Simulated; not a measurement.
## Single-point calculation, with input and output: CaTiO3

CaTiO3 (I4/mcm, 10 atoms in the cell), computed with DFT PBE, scalar-relativistic, plane waves, PAW, no spin polarisation.

The structure derives from a Materials Project entry. Figures and captions count atoms from 1; the log counts them from 0 in places.

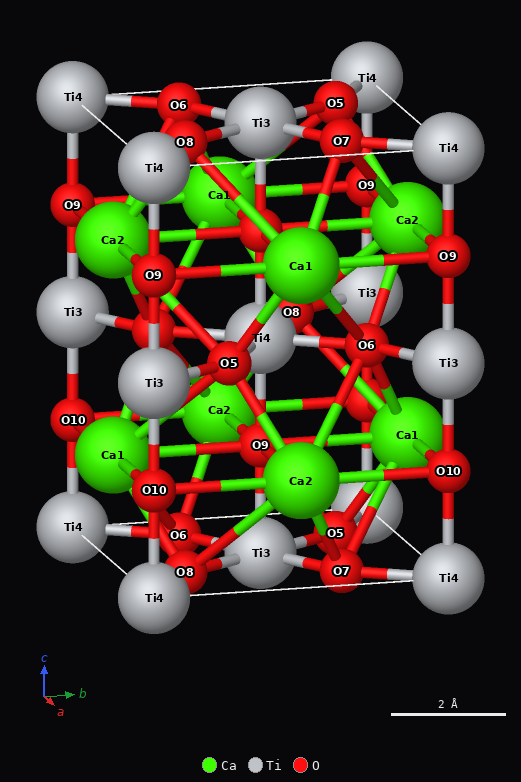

Fig. 1: The structure (ball-and-stick view of the cell 2 times as large as that of the calculation, set on its symmetry axes, seen slightly off an axis; atoms are numbered from 1 in the order of the input).

Input:
```yaml
crystal:
  lattice:
    - [-2.68573015, 2.68573015, 3.89611961]
    - [2.68573015, -2.68573015, 3.89611961]
    - [2.68573015, 2.68573015, -3.89611961]
  atoms:
    - { symbol: Ca, position: [0.25, 0.75, 0.5] }
    - { symbol: Ca, position: [0.75, 0.25, 0.5] }
    - { symbol: Ti, position: [0.5, 0.5, 0.0] }
    - { symbol: Ti, position: [0.0, 0.0, 0.0] }
    - { symbol: O, position: [0.80869676, 0.30869676, 0.11739352] }
    - { symbol: O, position: [0.30869676, 0.19130324, 0.5] }
    - { symbol: O, position: [0.69130324, 0.80869676, 0.5] }
    - { symbol: O, position: [0.19130324, 0.69130324, 0.88260648] }
    - { symbol: O, position: [0.75, 0.75, 0.0] }
    - { symbol: O, position: [0.25, 0.25, 0.0] }
basis:
  ecutwfc: 420
kpoints:
  mp_grid: { grid: [6, 6, 6] }
hamiltonian:
  xc: pbe
scf:
  occupations: { method: gaussian, width: 0.1 }
output:
  forces: true
  stress: true
  eigenvalues: true
```

Launch command:
```bash
dft run input.yaml --threads 8 --pin off --max-ram 14336MiB --backend cpu --events-out ev --progress --plain --runs-dir out
```

Output:
```
Engine: dft, aarch64-unknown-linux-gnu
Pseudopotentials: kind: paw
Pseudopotential: Ca, paw, valence charge 10, recommended cutoff 420 eV (normal), Ca.paw
Pseudopotential: Ti, paw, valence charge 12, recommended cutoff 420 eV (normal), Ti.paw
Pseudopotential: O, paw, valence charge 6, recommended cutoff 420 eV (normal), O.paw
Functional definition: PBE
  parameter kappa = 0.804
  parameter beta = 0.06672455060314922
  exchange = pbe_x(kappa = kappa, mu = beta*pi^2/3)
  correlation = pbe_c(beta = beta)
Crystal: 10 atoms, lattice volume = 112.413 Å³
Basis set: ecut = 420 eV, 2173 PW (Γ), exchange–correlation on 80×80×80 points (8 copies of the dense FFT grid, shifted against one another)
Bands: 50, of which v1, the nominal top of the filled ones, is band 40 counted from 1 (39 counted from 0)
Symmetry: 16 space group operations
Space group: I4/mcm (ITA 140), of the structure as read, at distance tolerance 4.8e-5 Å
k-points: 30 of 216
Non-local potential: Ca, projectors of the file, l = 0: 3, l = 1: 2, l = 2: 2
Non-local potential: Ti, projectors of the file, l = 0: 3, l = 1: 2, l = 2: 3, l = 3: 1
Non-local potential: O, projectors of the file, l = 0: 2, l = 1: 2, l = 2: 1
PAW form: soft (Blöchl's): semilocal exchange-correlation on the pseudo side does not see the compensation charge
PAW one-centre angular grid: Ca, 110 points (default); XC on 64 Gauss nodes
PAW one-centre angular grid: Ti, 590 points (default); XC on 64 Gauss nodes
PAW one-centre angular grid: O, 110 points (default); XC on 64 Gauss nodes
Initial density: superposition of atomic densities (neutral atoms: chi_scale 0, normalization atom), corrected by the library's trained network
Initial wavefunctions: pseudopotential atomic-orbital guess
Functional: x = pbe(κ = 0.804, μ = 0.2195149727645171), c = pbe(β = 0.06672455060314922)
SCF iter   1: F=—  HF=-12054.086137 eV  |F-HF|=—  |Δ(HF+E_count)|=         —  Δρ=2.35e-3  dr2=3.80e-3  ethr=1.77e-3  ⟨swp⟩=8.9  Hψ=6741  notcnv=0
preconditioner: auto → Resta (q_TF=auto, 2.578 Å⁻¹)  ε∞=5.3  [insulator: Δε(μ)=2.334 eV  Ē_g=13.115 eV  σ=0.100 eV  W_gap=1.00  n_scr=26 (ndim 8)  ℏωp=27.1 eV  f_vac=0.001  D(μ)=0.00/eV (n_scr^D=0)  ε∞_Penn≈5.3]
SCF iter   2: F=—  HF=-12054.085741 eV  |F-HF|=—  |Δ(HF+E_count)|=   3.95e-4  Δρ=1.09e-3  dr2=6.90e-4  ethr=4.75e-6  ⟨swp⟩=2.0  Hψ=1998  notcnv=0
SCF iter   3: F=—  HF=-12054.086074 eV  |F-HF|=—  |Δ(HF+E_count)|=   3.32e-4  Δρ=2.23e-4  dr2=5.01e-5  ethr=8.62e-7  ⟨swp⟩=2.4  Hψ=2234  notcnv=0
automatic band count: iteration 3 solves 48 bands in place of 50: the levels show a gap, and the empty bands left out lie too high to hold charge; the band table lists the bands solved (type scf.n_extra_bands for more)
SCF iter   4: F=—  HF=-12054.086066 eV  |F-HF|=—  |Δ(HF+E_count)|=   7.33e-6  Δρ=5.16e-5  dr2=3.37e-6  ethr=6.26e-8  ⟨swp⟩=2.0  Hψ=1830  notcnv=0
SCF iter   5: F=—  HF=-12054.086067 eV  |F-HF|=—  |Δ(HF+E_count)|=   7.19e-7  Δρ=1.50e-5  dr2=1.91e-7  ethr=4.22e-9  ⟨swp⟩=2.2  Hψ=2209  notcnv=0
SCF iter   6: F=-12054.086067 eV  HF=-12054.086067 eV  |F-HF|=6.76e-9  |Δ(HF+E_count)|=   2.10e-8  Δρ=3.61e-6  dr2=2.06e-8  ethr=1.25e-10  ⟨swp⟩=8.9  Hψ=5564  notcnv=0
SCF 1 converged in 6 iterations: F = -12054.086067 eV  dr2 = 2.06e-8
  greatest PAW one-centre occupation: 0.999 electrons in one spin orbital (limit 2), on the Ti atom at site 3 (counted from 0), in its partial waves of l = 0
SCF converged after 6 iterations
Free energy (F): -12054.086067 eV
Harris-Foulkes:  -12054.086067 eV  (|F-HF|=6.76e-9)
Internal energy: -12054.086067 eV  (E = F + TS)
E sigma→0 (E₀):  -12054.086067 eV
Fermi energy:    10.384376 eV
--- Per-component energies (eV) ---
  E_band       = -536.685574
  E_kinetic    = 2161.272540
  E_local      = -4759.178740  (includes V_loc(G=0)·N_el)
  E_nonlocal   = 418.701622
  E_hartree    = 1740.635917
  E_xc         = -920.460957
  E_vxc        = -1162.364129  (∫ρ·V_xc dr)
  E_paw        = -4754.930665  (= ΣΔE_a)
  E_vpaw       = -676.403693  (= ΣTr[D̂ρ^β])
  E_aug_tail   = 0.015023  (compensation charges beyond the density's cutoff)
  E_ewald      = -5940.140807
  E_smearing   = -0.000000  (= −TS)
  E_closure    = 0.000000  (closes the sum)
  Σ components = -12054.086067   (vs F -12054.086067, Δ=0.00e0)
--- Forces (eV/Å), atoms counted from 1 ---
  atom   1  Ca    -0.00000000     0.00000000     0.00000000
  atom   2  Ca     0.00000000    -0.00000000     0.00000000
  atom   3  Ti     0.00000000    -0.00000000     0.00000000
  atom   4  Ti     0.00000000     0.00000000     0.00000000
  atom   5  O      0.04044440     0.04044440     0.00000000
  atom   6  O     -0.04044440     0.04044440    -0.00000000
  atom   7  O      0.04044440    -0.04044440    -0.00000000
  atom   8  O     -0.04044440    -0.04044440     0.00000000
  atom   9  O     -0.00000000     0.00000000     0.00000000
  atom  10  O      0.00000000     0.00000000     0.00000000
  max |Σ_I F_I| component: 1.39e-17 eV/Å
--- Stress (GPa, compression-positive) ---
        3.347702      -0.000000       0.000000
       -0.000000       3.347702       0.000000
        0.000000      -0.000000       3.092292
  P = ⅓ Tr σ = 3.2626 GPa (32.626 kbar)
--- Band table (eV; the first three rows and the last of 30) ---
  k-point 0: bands = ["-46.9161", "-46.9106", "-29.1039", "-29.0798", "-23.2703", "-23.2378", "-23.2378", "-23.2043", "-23.1608", "-23.1608", "-10.3107", "-10.2351", "-10.2351", "-10.1641", "-10.1641", "-10.0550", "-8.1024", "-7.0971", "-6.7865", "-6.7159", "-6.4946", "-6.4946", "4.9511", "5.2041", "5.2798", "5.2798", "5.3140", "5.3630", "6.4217", "6.5739", "6.5739", "8.0623", "8.3548", "8.3548", "8.4881", "8.9513", "9.1081", "9.1081", "9.1440", "9.1440", "11.5706", "11.5706", "11.6780", "13.1504", "13.8642", "13.8642", "13.9619", "14.4966"]
  k-point 1: bands = ["-46.9156", "-46.9111", "-29.1020", "-29.0817", "-23.2715", "-23.2391", "-23.2172", "-23.2033", "-23.1817", "-23.1599", "-10.3234", "-10.2591", "-10.2571", "-10.2030", "-10.1623", "-10.0516", "-7.9129", "-7.0630", "-6.7507", "-6.6824", "-6.6769", "-6.4666", "4.9623", "5.1245", "5.3014", "5.4339", "5.4899", "5.8133", "6.2115", "6.4330", "6.6339", "7.7700", "7.7713", "8.1521", "8.3947", "8.8084", "8.8340", "8.8697", "8.9191", "9.1888", "11.5654", "12.0106", "12.1799", "13.2954", "13.6774", "13.8403", "14.1212", "14.6508"]
  k-point 2: bands = ["-46.9145", "-46.9121", "-29.0981", "-29.0856", "-23.2738", "-23.2416", "-23.2231", "-23.2015", "-23.1754", "-23.1581", "-10.4276", "-10.3412", "-10.3055", "-10.1590", "-10.1379", "-10.0446", "-7.5233", "-7.0329", "-7.0018", "-6.7111", "-6.6003", "-6.3897", "4.8274", "4.9042", "5.2414", "5.3679", "6.0681", "6.2597", "6.4953", "6.5661", "7.1726", "7.1832", "7.2384", "7.4025", "7.6685", "8.2035", "8.5085", "8.6975", "8.7575", "9.2045", "11.5703", "12.7761", "12.9063", "13.1159", "13.3984", "13.8026", "14.2029", "15.4146"]
  k-point 29: bands = ["-46.9147", "-46.9119", "-29.0966", "-29.0873", "-23.2764", "-23.2418", "-23.2418", "-23.1971", "-23.1577", "-23.1577", "-10.5338", "-10.3228", "-10.3228", "-10.1236", "-10.1236", "-10.0233", "-7.4292", "-7.1463", "-7.0349", "-6.7912", "-6.3894", "-6.3894", "4.7188", "5.0242", "5.2094", "5.3266", "6.4619", "6.4619", "6.6003", "6.6003", "6.7869", "7.1204", "7.1204", "7.6762", "7.7081", "7.7472", "7.7472", "8.8623", "9.0537", "9.0537", "11.7786", "12.9827", "12.9827", "13.0427", "13.4847", "13.4847", "14.5741", "14.7815"]
```

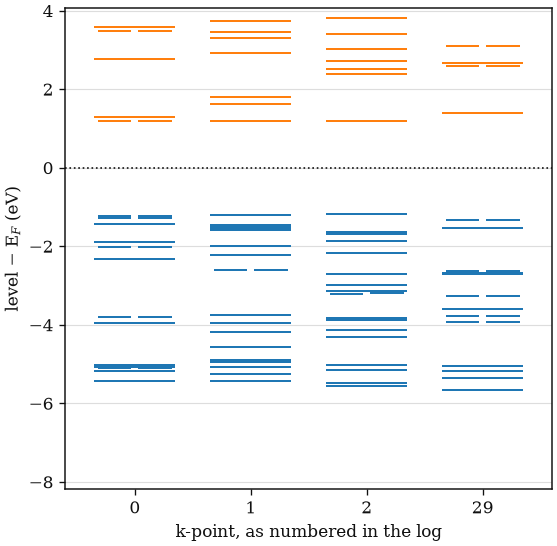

Fig. 2: Kohn–Sham levels near the Fermi level (dotted) at the few k-points that the log prints; levels within 0.02 eV of each other stand side by side. Among these points the highest filled and lowest empty levels are 2.36 eV apart, which is the gap on the mesh.

Summary:

```csv
quantity,value
outcome,converged
space group (tolerance 0.01 Å),I4/mcm (140)
electrons treated,80
free energy,−12054.0861 eV
Fermi energy,10.384 eV
gap on the k-point mesh,2.36 eV
pressure,3.26 GPa
largest force (length of the vector),0.057 eV/Å
hardware,"8 threads of Arm Neoverse V1, 24 GiB of memory available, shared host"
wall time,1.3 s (CPU time 9.3 s)
peak memory,0.64 GiB
```
